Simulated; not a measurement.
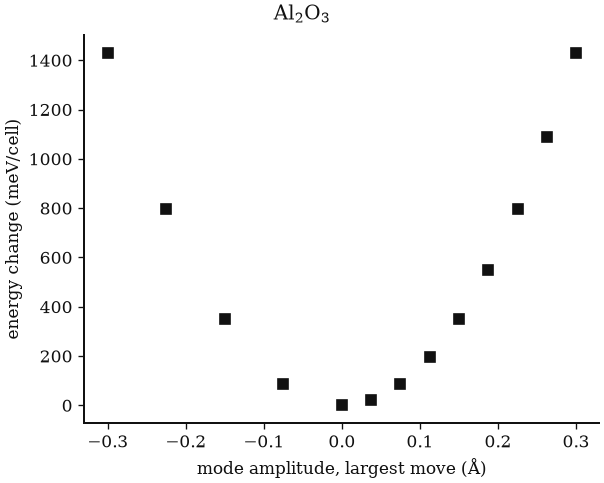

The plot gives the computed energy change against mode amplitude for Al₂O₃, space group Pnnm (No. 58).

Starting cell:
```yaml
crystal:
  lattice:
    - [4.71218, 0.00000, 0.00000]
    - [0.00000, 9.70354, 0.00000]
    - [0.00000, 0.00000, 3.02571]
  atoms:
    - { symbol: Al, position: [0.43174, 0.32956, 0.50000] }
    - { symbol: Al, position: [0.56826, 0.67044, 0.50000] }
    - { symbol: Al, position: [0.93174, 0.17044, 0.00000] }
    - { symbol: Al, position: [0.06826, 0.82956, 0.00000] }
    - { symbol: O, position: [0.75455, 0.22696, 0.50000] }
    - { symbol: O, position: [0.00000, 0.00000, 0.00000] }
    - { symbol: O, position: [0.74545, 0.72696, 0.00000] }
    - { symbol: O, position: [0.25455, 0.27304, 0.00000] }
    - { symbol: O, position: [0.24545, 0.77304, 0.50000] }
    - { symbol: O, position: [0.50000, 0.50000, 0.50000] }
```

Displacement pattern for amplitude 1 (x, y, z for each atom, in the order of the cell):
```
atom      x      y     z
 Al1  -0.29  -0.53  0.00
 Al2  -0.29  -0.53  0.00
 Al3  -0.29   0.53  0.00
 Al4  -0.29   0.53  0.00
  O5   0.15   0.53  0.00
  O6   0.68   0.74  0.00
  O7   0.15  -0.53  0.00
  O8   0.15  -0.53  0.00
  O9   0.15   0.53  0.00
 O10   0.68  -0.74  0.00
```

Method: a normal mode of the cell frozen into a crystal at growing amplitude, by plane-wave density functional theory with PAW datasets, free energies less that of the undisturbed cell, pressure positive in compression; scalar-relativistic. Level: PBE, no spin polarisation.

wave cutoff 420 eV; k mesh 6×4×8; occupations Gaussian; smearing width 0.05 eV; k shift (0, 0, 0) (mesh steps); start relaxed.

The points at mode amplitude −0.225, −0.075, 0.15 and 0.3 follow from computed ones by symmetry.

From this curve and the settings, what does the calculation give for the force along the mode, pressure and gap on the k mesh at the same points?

The force along the mode falls from 9.8 eV/Å at mode amplitude −0.3000 Å to −9.8 eV/Å at 0.3000 Å, and changes sign near 0.000 Å. The pressure goes from −0.793 GPa at mode amplitude −0.3000 Å to −0.793 GPa at 0.3000 Å, not monotonically, with a high of 0.019 GPa at 0.0000 Å. The gap on the k mesh stays open and runs from 2.896 eV at mode amplitude −0.3000 Å to 2.896 eV at 0.3000 Å, with its largest value, 3.412 eV, at 0.0000 Å.

```tsv
mode amplitude, largest move (Å)	force along the mode (eV/Å)	pressure (GPa)	gap on the k mesh (eV)
-0.3000	9.8	-0.793	2.896
-0.2250	7.2	-0.495	3.111
-0.1500	4.7	-0.227	3.275
-0.0750	2.3	-0.045	3.377
0.0000	0.0	0.019	3.412
0.0375	-1.2	0.003	3.403
0.0750	-2.3	-0.045	3.377
0.1125	-3.5	-0.123	3.334
0.1500	-4.7	-0.227	3.275
0.1875	-5.9	-0.353	3.200
0.2250	-7.2	-0.495	3.111
0.2625	-8.5	-0.644	3.009
0.3000	-9.8	-0.793	2.896
```

Timing: 9 of the runs behind this (PBE single point; inputs of 10 atoms) needed 26 to 37 s of wall time each (median 29 s), on 2 threads of Intel Xeon at 2.5 GHz (Skylake/Cascade Lake). Launch command: `dft run input.yaml --threads 2 --pin off --max-ram 5120MiB --backend cpu --events-out ev --progress --plain --runs-dir out`. The hosts were shared with other jobs. The program was a development build.
